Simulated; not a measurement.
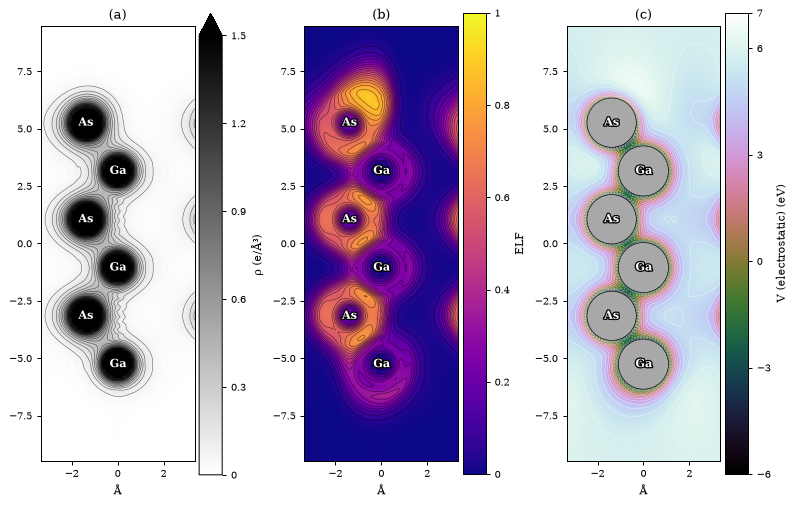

*InGaAs2 (slab). (a) valence electron density; (b) electron localisation function; (c) electrostatic potential energy of an electron on the (100) plane of the calculation cell, a cut from vacuum to vacuum. Grey discs cover the atomic cores in the potential map.*

Not relaxed (largest force 1.6 eV/Å).

The calculation used DFT PBE, scalar-relativistic, plane waves, PAW.

The density is the valence pseudo-density of a PAW calculation; it isn't the true density close to the nuclei.

Input

```
crystal:
  lattice:
    - [4.2090815489, 0.0, 0.0]
    - [0.0, 5.9997409577, 0.0]
    - [0.0, 0.0, 25.5227038723]
  atoms:
    - { symbol: Ga, position: [0.5, 0.0, 0.293856013] }
    - { symbol: As, position: [0.0, 0.2307285583, 0.293856013] }
    - { symbol: In, position: [0.0, 0.5, 0.3763136078] }
    - { symbol: As, position: [0.5, 0.7692714417, 0.3763136078] }
    - { symbol: Ga, position: [0.5, 0.0, 0.4587712026] }
    - { symbol: As, position: [0.0, 0.2307285583, 0.4587712026] }
    - { symbol: In, position: [0.0, 0.5, 0.5412287974] }
    - { symbol: As, position: [0.5, 0.7692714417, 0.5412287974] }
    - { symbol: Ga, position: [0.5, 0.0, 0.6236863922] }
    - { symbol: As, position: [0.0, 0.2307285583, 0.6236863922] }
    - { symbol: In, position: [0.0, 0.5, 0.706143987] }
    - { symbol: As, position: [0.5, 0.7692714417, 0.706143987] }
basis:
  ecutwfc: 420
kpoints:
  mp_grid: { grid: [8, 6, 1] }
hamiltonian:
  xc: pbe
scf:
  occupations: { method: gaussian, width: 0.1 }
output:
  forces: true
  stress: true
  eigenvalues: true
  write_density: true
  write_potential: true
  elf: true
  volumetric_format: npy
efield:
  axis: 3
  dipole_correction: true
  ramp_width: 0.04
```

Run with:

```sh
dft run input.yaml --threads 1 --pin off --max-ram 2560MiB --backend cpu --events-out ev --progress --plain --runs-dir out
```

**Describe what can be read from this map.**

- The section cuts through Ga and As sites.
- Ga–As (2.52 Å): ρ is about 0.43 e/Å³ halfway; the ELF peaks at about 0.75 between the atoms: a covalent bond.
- The density dies away to nearly zero in the vacuum.
- The ELF also peaks beside As, away from the bonds: lone-pair regions.
- The features right at Ga lie inside the PAW spheres, where the map follows smoothed inner orbitals and isn't to be read closely.

**Does the calculation make it a metal, or give it a gap?**

It is gapped, with a Kohn–Sham gap of 0.25 eV at the computed k-points (the band edges may lie off the mesh, which would make the gap smaller).

Cost: the PBE single point behind this (12 atoms in its input) took 2.9 min (wall time) on one thread of virtual AMD Turin (Zen 5), with a peak memory of 1.4 GiB. The host was shared, so the time is rough. The program was a development build.
